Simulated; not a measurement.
# Run report: Hf₃N₅, geometry relaxation (part 3 of 3)

The same run, continued: Hf₃N₅ (slab, 8 atoms in the cell); DFT, PBEsol, plane waves, PAW; cutoff 420 eV, 9×9×1 k-mesh, Gaussian smearing of 0.1 eV. The structure derives from an entry of the Crystallography Open Database. The run did not end well. The input holds or restrains some coordinates.

Geometry of the input (Å; fractional positions):
```
3.1831  0.0000  0.0000
-1.5915  2.7566  0.0000
0.0000  0.0000  26.7969
N  0.3333  0.6667  0.3172
Hf 0.6667  0.3333  0.3657
N  0.0000  0.0000  0.4142
Hf 0.3333  0.6667  0.4632
N  0.6667  0.3333  0.5076
Hf 0.0000  0.0000  0.5686
N  0.3333  0.6667  0.5980
N  0.3333  0.6667  0.6510
```

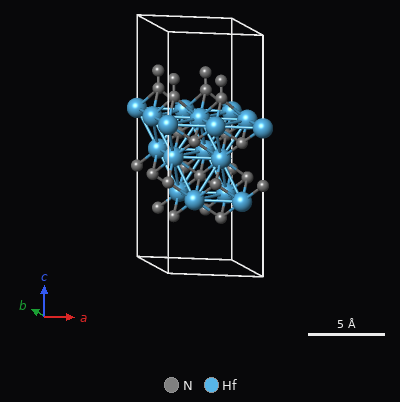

*The geometry at step 8 of the log (ball-and-stick view of the 2 × 2 repeat of the cell, with the vacuum cut short, seen slightly off an axis).*

## Output, continued
```
  k-point 2: bands = ["-59.7073", "-59.2868", "-58.3558", "-28.7446", "-28.5575", "-28.2718", "-28.0950", "-28.0185", "-27.7420", "-27.1596", "-27.1141", "-26.8731", "-20.1712", "-13.3427", "-12.5059", "-9.6414", "-9.6350", "-9.6285", "-9.6175", "-9.6027", "-9.6021", "-9.5897", "-9.2827", "-9.2575", "-9.2439", "-9.2361", "-9.2256", "-9.2143", "-9.1967", "-9.1896", "-8.3000", "-8.2895", "-8.2878", "-8.2811", "-8.2684", "-8.2501", "-8.1512", "-7.5924", "-4.3552", "-4.1382", "-3.4262", "-3.3038", "-2.9611", "-2.5832", "-2.4670", "-1.7094", "-1.2932", "0.7391", "1.4831", "2.2446", "2.4327", "2.6550", "4.1988", "4.3381", "4.6375", "5.1876", "5.5797", "6.2957", "6.4199", "6.8298", "7.0826", "7.0926"]
  k-point 40: bands = ["-59.6849", "-59.2667", "-58.3344", "-28.8952", "-28.6139", "-28.4237", "-28.2235", "-28.0740", "-27.9078", "-27.4260", "-27.0901", "-26.9983", "-20.0394", "-12.9801", "-12.2947", "-9.6380", "-9.6331", "-9.6187", "-9.6053", "-9.6003", "-9.5901", "-9.5586", "-9.2833", "-9.2470", "-9.2422", "-9.2266", "-9.2228", "-9.2067", "-9.1953", "-8.9297", "-8.2999", "-8.2908", "-8.2800", "-8.2758", "-8.2573", "-8.2521", "-8.0845", "-7.2614", "-4.9014", "-4.5392", "-3.7172", "-3.3327", "-2.8762", "-2.5969", "-2.5535", "-1.9706", "-1.7779", "0.2981", "1.1776", "1.9113", "2.3763", "2.4617", "3.6211", "4.9594", "5.1890", "5.9222", "6.3839", "6.8057", "7.1288", "7.6860", "7.8716", "8.3167"]
End of that report.
Error: SIGTERM received: cancelled by the caller after 10 completed SCF iterations
```

## Trajectory as extended XYZ (Å, eV, eV/Å), 14 frames, from step=1 to step=14
```
8
Lattice="3.1831 0.0000 0.0000 -1.5915 2.7566 0.0000 0.0000 0.0000 26.7969" Properties=species:S:1:pos:R:3:forces:R:3 step=1 energy=-48691.11536
N     0.0000    1.8378    8.5000    0.0004   0.0015   5.1834
Hf    1.5915    0.9189    9.7995    0.0015   0.0012  -6.8658
N     0.0000    0.0000   11.0990    0.0144   0.0295   1.8151
Hf    0.0012    1.8443   12.4208    0.0199  -0.0401  -0.7149
N     1.5976    0.9227   13.6095   -0.0601  -0.0050   1.8754
Hf   -0.0008    0.0099   15.2350   -0.1371  -0.1531  -3.3956
N    -0.0086    1.8382   16.0208    0.1540   0.1512   5.2664
N    -0.0074    1.8445   17.4459    0.0071   0.0148  -3.1646
8
Lattice="3.1831 0.0000 0.0000 -1.5915 2.7566 0.0000 0.0000 0.0000 26.7969" Properties=species:S:1:pos:R:3:forces:R:3 step=2 energy=-48691.76778
N     0.0000    1.8378    8.5000   -0.0006   0.0011   5.0797
Hf    1.5915    0.9189    9.7995    0.0001  -0.0008  -6.6532
N     0.0000    0.0000   11.0990   -0.0052   0.0116   1.6208
Hf   -0.0014    1.8404   12.4223    0.0150  -0.0262  -0.5046
N     1.5919    0.9190   13.6830   -0.0124   0.0230   0.0322
Hf    0.0020    0.0064   15.0414   -0.0479  -0.0514  -1.8961
N    -0.0019    1.8386   15.9648    0.0456   0.0362   5.7421
N     0.0005    1.8535   17.3351    0.0054   0.0067  -3.4167
8
Lattice="3.1831 0.0000 0.0000 -1.5915 2.7566 0.0000 0.0000 0.0000 26.7969" Properties=species:S:1:pos:R:3:forces:R:3 step=3 energy=-48692.15160
N     0.0000    1.8378    8.5000    0.0002  -0.0036   5.0083
Hf    1.5915    0.9189    9.7995   -0.0052  -0.0022  -6.7225
N     0.0000    0.0000   11.0990   -0.0168  -0.0271   1.1985
Hf   -0.0037    1.8338   12.3866    0.0015   0.0362   0.5888
N     1.5847    0.9147   13.7661    0.1492   0.0436  -1.6330
Hf    0.0060    0.0003   14.8597   -0.1003   0.0452  -1.4349
N     0.0069    1.8360   16.1591   -0.0778  -0.4716  -9.3798
N     0.0120    1.8714   17.2438    0.0492   0.3795  12.3753
8
Lattice="3.1831 0.0000 0.0000 -1.5915 2.7566 0.0000 0.0000 0.0000 26.7969" Properties=species:S:1:pos:R:3:forces:R:3 step=4 energy=-48692.93800
N     0.0000    1.8378    8.5000   -0.0004  -0.0045   4.9728
Hf    1.5915    0.9189    9.7995   -0.0025  -0.0004  -6.8066
N     0.0000    0.0000   11.0990   -0.0080  -0.0134   0.7682
Hf   -0.0021    1.8359   12.3686    0.0124   0.0269   0.0393
N     1.5899    0.9175   13.6390    0.0488   0.0216  -0.3669
Hf    0.0029    0.0013   14.7642   -0.0278   0.0374   0.9158
N     0.0070    1.8331   16.2281    0.0112   0.0577   2.6251
N     0.0140    1.8710   17.4379   -0.0337  -0.1253  -2.1472
8
Lattice="3.1831 0.0000 0.0000 -1.5915 2.7566 0.0000 0.0000 0.0000 26.7969" Properties=species:S:1:pos:R:3:forces:R:3 step=5 energy=-48693.07659
N     0.0000    1.8378    8.5000    0.0000  -0.0004   5.0754
Hf    1.5915    0.9189    9.7995   -0.0015  -0.0022  -6.8736
N     0.0000    0.0000   11.0990   -0.0039  -0.0046   1.2832
Hf   -0.0016    1.8367   12.3908    0.0043   0.0159   0.6146
N     1.5906    0.9189   13.7050    0.0359   0.0096  -0.0379
Hf    0.0030    0.0024   14.9246   -0.0244   0.0207  -0.2112
N     0.0109    1.8378   16.4280    0.0090   0.0079   1.4733
N     0.0118    1.8564   17.6217   -0.0193  -0.0467  -1.3215
8
Lattice="3.1831 0.0000 0.0000 -1.5915 2.7566 0.0000 0.0000 0.0000 26.7969" Properties=species:S:1:pos:R:3:forces:R:3 step=6 energy=-48693.04723 accepted=F
N     0.0000    1.8378    8.5000    0.0006  -0.0044   4.7998
Hf    1.5915    0.9189    9.7995    0.0137  -0.0178  -5.8189
N     0.0000    0.0000   11.0990   -0.0098   0.0122   2.1633
Hf   -0.0023    1.8443   12.5477   -0.0107   0.0178  -1.7827
N     1.5916    0.9196   13.7724   -0.0479   0.0463   0.2749
Hf   -0.0080    0.0126   14.9853    0.0312   0.1886   0.3829
N     0.0723    1.7109   16.5698    0.0114  -0.3305   0.0113
N     0.0265    1.8170   17.7323    0.0116   0.0876  -0.0284
8
Lattice="3.1831 0.0000 0.0000 -1.5915 2.7566 0.0000 0.0000 0.0000 26.7969" Properties=species:S:1:pos:R:3:forces:R:3 step=7 energy=-48693.11261
N     0.0000    1.8378    8.5000    0.0022  -0.0040   5.0066
Hf    1.5915    0.9189    9.7995    0.0008  -0.0057  -6.6123
N     0.0000    0.0000   11.0990   -0.0053   0.0084   1.5055
Hf   -0.0021    1.8412   12.4277   -0.0022   0.0295   0.0695
N     1.5904    0.9223   13.7261    0.0097  -0.0037  -0.0525
Hf   -0.0011    0.0083   14.9294   -0.0234   0.1056   0.1515
N     0.0263    1.7856   16.5085    0.0501  -0.1772  -0.1588
N     0.0173    1.8360   17.6755   -0.0319   0.0471   0.0904
8
Lattice="3.1831 0.0000 0.0000 -1.5915 2.7566 0.0000 0.0000 0.0000 26.7969" Properties=species:S:1:pos:R:3:forces:R:3 step=8 energy=-48693.13617
N     0.0000    1.8378    8.5000    0.0041  -0.0067   4.9684
Hf    1.5915    0.9189    9.7995    0.0061  -0.0112  -6.4082
N     0.0000    0.0000   11.0990   -0.0066   0.0084   1.7718
Hf   -0.0024    1.8457   12.4643   -0.0077   0.0330  -0.4408
N     1.5912    0.9213   13.7438   -0.0234  -0.0309  -0.0235
Hf   -0.0040    0.0088   14.9575    0.0049   0.3063   0.0990
N     0.0559    1.6936   16.5342    0.0016  -0.4204  -0.0932
N     0.0121    1.8256   17.6925    0.0211   0.1215   0.1265
8
Lattice="3.1831 0.0000 0.0000 -1.5915 2.7566 0.0000 0.0000 0.0000 26.7969" Properties=species:S:1:pos:R:3:forces:R:3 step=9 energy=-48693.19695
N     0.0000    1.8378    8.5000    0.0009  -0.0024   4.9574
Hf    1.5915    0.9189    9.7995    0.0060  -0.0085  -6.3595
N     0.0000    0.0000   11.0990   -0.0149   0.0314   1.8965
Hf   -0.0037    1.8524   12.4775    0.0109   0.0016  -0.7151
N     1.5901    0.9244   13.7422   -0.0511  -0.0203  -0.1233
Hf   -0.0074    0.0190   14.9644    0.1044   0.4157   0.4544
N     0.0756    1.5596   16.5986   -0.1039  -0.5037  -0.0077
N     0.0527    1.8055   17.7333    0.0478   0.0861  -0.1022
8
Lattice="3.1831 0.0000 0.0000 -1.5915 2.7566 0.0000 0.0000 0.0000 26.7969" Properties=species:S:1:pos:R:3:forces:R:3 step=10 energy=-48693.22530
N     0.0000    1.8378    8.5000    0.0001  -0.0024   4.9846
Hf    1.5915    0.9189    9.7995    0.0019  -0.0056  -6.4591
N     0.0000    0.0000   11.0990   -0.0125   0.0235   1.8309
Hf   -0.0029    1.8509   12.4649    0.0144  -0.0020  -0.4786
N     1.5904    0.9223   13.7307   -0.0313  -0.0350  -0.0901
Hf   -0.0060    0.0189   14.9704    0.0637   0.3870   0.2329
N     0.0549    1.5149   16.6103    0.0350  -0.5607  -0.1083
N     0.0911    1.7630   17.7407   -0.0713   0.1952   0.0881
8
Lattice="3.1831 0.0000 0.0000 -1.5915 2.7566 0.0000 0.0000 0.0000 26.7969" Properties=species:S:1:pos:R:3:forces:R:3 step=11 energy=-48693.28966
N     0.0000    1.8378    8.5000    0.0020   0.0093   4.9936
Hf    1.5915    0.9189    9.7995    0.0014  -0.0047  -6.5375
N     0.0000    0.0000   11.0990    0.0178   0.0541   1.7866
Hf    0.0026    1.8543   12.4559    0.0020  -0.0678  -0.3714
N     1.5973    0.9257   13.7066   -0.0312   0.0340  -0.0101
Hf    0.0033    0.0363   14.9848    0.0051   0.0676  -0.0049
N     0.0533    1.3414   16.7006    0.0783  -0.0716   0.0186
N     0.0993    1.6914   17.7952   -0.0755  -0.0219   0.1264
8
Lattice="3.1831 0.0000 0.0000 -1.5915 2.7566 0.0000 0.0000 0.0000 26.7969" Properties=species:S:1:pos:R:3:forces:R:3 step=12 energy=-48693.31615
N     0.0000    1.8378    8.5000    0.0014   0.0110   4.9714
Hf    1.5915    0.9189    9.7995    0.0013  -0.0038  -6.5480
N     0.0000    0.0000   11.0990    0.0133   0.0637   1.7107
Hf    0.0018    1.8523   12.4486    0.0016  -0.0139  -0.2281
N     1.5957    0.9343   13.6997   -0.0302   0.0093  -0.0175
Hf    0.0019    0.0463   14.9892    0.0160   0.0138  -0.0203
N     0.0560    1.2168   16.7870    0.0806   0.1734   0.9139
N     0.0925    1.5206   17.8989   -0.0840  -0.2529  -0.7811
8
Lattice="3.1831 0.0000 0.0000 -1.5915 2.7566 0.0000 0.0000 0.0000 26.7969" Properties=species:S:1:pos:R:3:forces:R:3 step=13 energy=-48693.35871
N     0.0000    1.8378    8.5000    0.0017   0.0118   4.9495
Hf    1.5915    0.9189    9.7995    0.0006  -0.0042  -6.5920
N     0.0000    0.0000   11.0990    0.0116   0.0919   1.5498
Hf    0.0013    1.8525   12.4333   -0.0056   0.0014   0.0180
N     1.5941    0.9427   13.6836   -0.0002   0.0443   0.0108
Hf    0.0039    0.0588   14.9894    0.0221   0.0595   0.0321
N     0.0622    1.0657   16.8985   -0.0422  -0.0433   0.2113
N     0.0720    1.3531   18.0011    0.0120  -0.1615  -0.1784
8
Lattice="3.1831 0.0000 0.0000 -1.5915 2.7566 0.0000 0.0000 0.0000 26.7969" Properties=species:S:1:pos:R:3:forces:R:3 step=14 energy=-48693.39893
N     0.0000    1.8378    8.5000    0.0017   0.0131   4.9096
Hf    1.5915    0.9189    9.7995   -0.0007  -0.0060  -6.5375
N     0.0000    0.0000   11.0990    0.0096   0.1565   1.4698
Hf    0.0010    1.8587   12.4318   -0.0010   0.0345   0.0347
N     1.5937    0.9611   13.6776    0.0077   0.0020   0.0491
Hf    0.0051    0.0798   14.9910   -0.0105   0.0773   0.1267
N     0.0430    0.9256   16.9870    0.0396  -0.1719  -0.1414
N     0.0709    1.1792   18.0896   -0.0464  -0.1054   0.0891
```

## What the run reported

| quantity | value |
| --- | --- |
| outcome | stopped at the time limit |
| hardware | 2 threads of Intel Xeon (Granite Rapids), 32 GiB of memory available, shared host |
| wall time | 4.3 min (CPU time 8.5 min) |
| peak memory | 0.84 GiB |

## Diagnosis

Settings noted for this run: crystal.symmetry set to {"detect": false}. The run was cut off by its time limit, so the output is incomplete.
